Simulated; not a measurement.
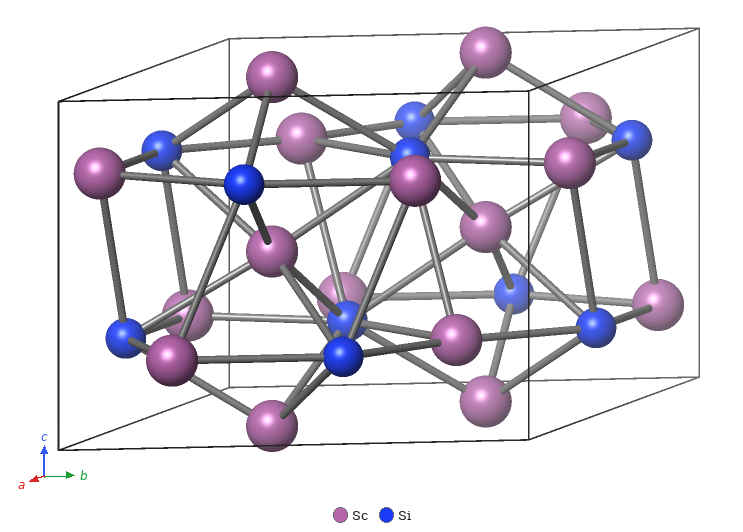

A ball-and-stick rendering, viewed slightly off an axis. The edges of the conventional unit cell are marked.

Unit-cell dimensions: a = 7.895 Å, b = 7.895 Å, c = 5.845 Å, α = 90.00°, β = 90.00°, γ = 120.00°.

Bonds are drawn for Sc–Si up to 3.43 Å (cut-off distances).

The composition is Sc$_{5}$Si$_{3}$.

Determine the space group.

P6_3/mcm (No. 193), with Sc on 6g, Sc on 4d and Si on 6g.

What is the topology of the bonding, in broad terms?

The bonds build a three-dimensional framework.

It goes back to a structure listed in the Materials Project. Earlier steps of the study may have refined or changed the cell and positions. It was the input of a calculation with the program.

The PBE single point behind this (16 atoms in its input) took 13 s of wall time on one thread of Arm Neoverse V2, with a peak memory of 0.61 GiB. The host was shared, so the time is rough. The program was a development build.
